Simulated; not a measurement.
**NaB₂₄N₂₄ (cell with a defect): density, localisation and related maps**

NaB₂₄N₂₄ (cell with a defect), 49 atoms, a = 7.95 Å, b = 8.34 Å, c = 8.34 Å, α = 73.93°, β = 62.09°, γ = 62.09°.

The program warned that a starting moment wasn't kept; spin-polarised.

All numbers below come from DFT PBE+D3(BJ), scalar-relativistic, plane waves, PAW.

In a PAW calculation such maps are meaningful between the atoms, not at the nuclei.

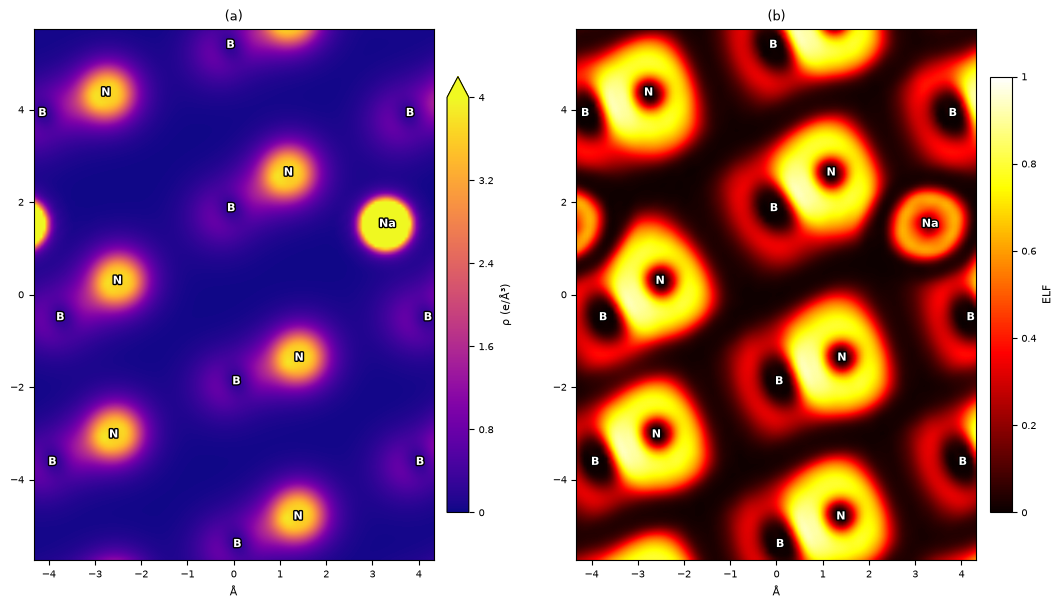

Figure 1. (a) valence charge density (pseudo); (b) electron localisation function on the (011̄) plane of the calculation cell.

**Read the bonding off the picture.**

- Atoms in the plane: B, N and Na.
- B–N (1.44 Å): the density is about 1.8 e/Å³ at the midpoint; the ELF peaks at about 0.95 between the atoms (a shared but strongly polarised pair).
- Na–N (2.41 Å): the density is about 0.19 e/Å³ at the midpoint; the ELF peaks at about 0.80 in the valence shell of N, 0.7 Å from its nucleus, and is about 0.20 at the midpoint; a largely ionic contact.
- Between the atoms the lowest density in this plane is 0.02 e/Å³.
- The ELF also peaks beside N, away from the bonds: lone-pair regions.
- The features right at Na lie inside the PAW spheres, where the map follows smoothed inner orbitals and isn't to be read closely.

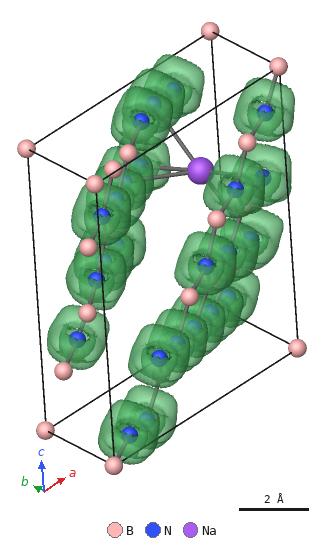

Figure 2. Isosurface of the electron localisation function at 0.75 (green), seen slightly off an axis. Core shells and regions of very low density are left out. Sticks mark near contacts.

**What do the ELF domains correspond to?**

The surface consists of 24 regions on N in which the atom's valence shell and bonds are merged, counted in one cell of 49 atoms. Any copies at cell faces, edges or corners count once.


 Na–N (2.39 Å): the ELF peaks at about 0.80 in the valence shell of N, 0.7 Å from its nucleus, and is about 0.20 at the midpoint (a closed-shell, largely ionic contact).

Timing: the PBE+D3(BJ) relaxation behind this (49 atoms in its input) needed 7 min of wall time on 4 threads of Arm Neoverse V1, with a peak memory of 1.7 GiB. Command: `dft run input.yaml --threads 4 --pin off --max-ram 6144MiB --backend cpu --events-out ev --progress --plain --runs-dir out`. The host was shared with other jobs. The program was a development build.
